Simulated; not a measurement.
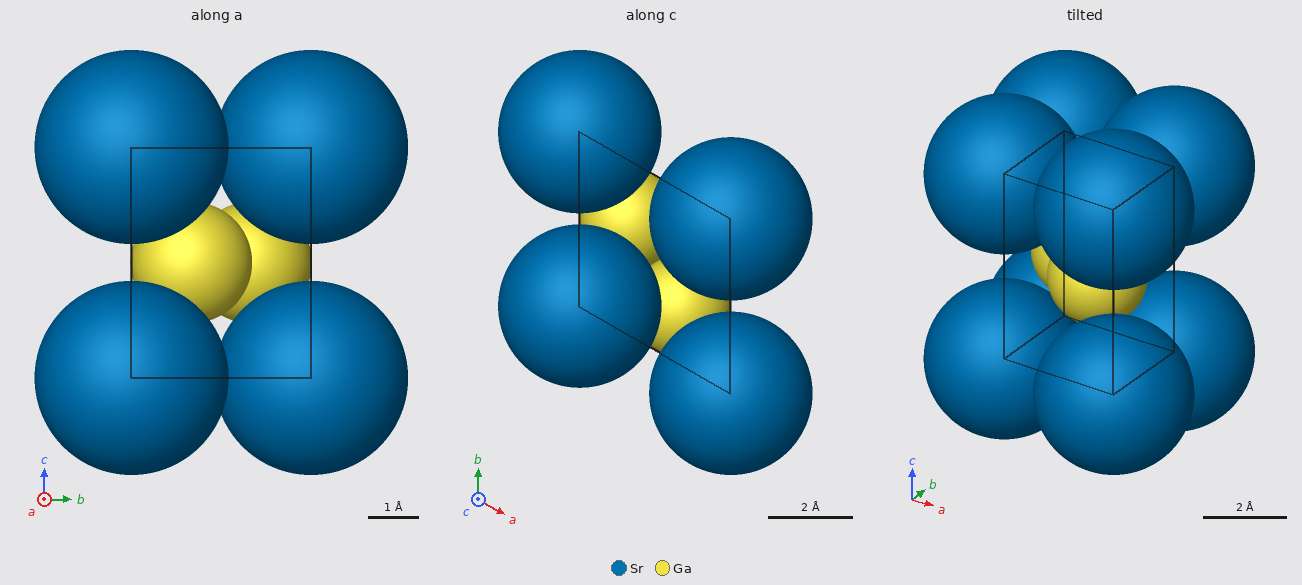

Shown here is a space-filling view of the crystal, taken along the a axis, along the c axis and slightly off an axis. The wireframe shows the conventional unit cell.

Cell constants: a = 4.164 Å, b = 4.164 Å, c = 4.640 Å, α = 90.00°, β = 90.00°, γ = 120.00°.

The composition is SrGa2.

> Name the space group.

P6/mmm (No. 191), with Sr on 1a and Ga on 2d.

> Give the prototype.

AlB₂ type.

The cell started as a structure listed in the Materials Project. It was relaxed with DFT LDA, scalar-relativistic, plane waves, PAW under a constraint or pressure on the cell, so some stress remains.

Time and hardware: the LDA cell relaxation behind this (3 atoms in its input) took 6.7 s of wall time on one thread (processor not recorded). The program was a development build.
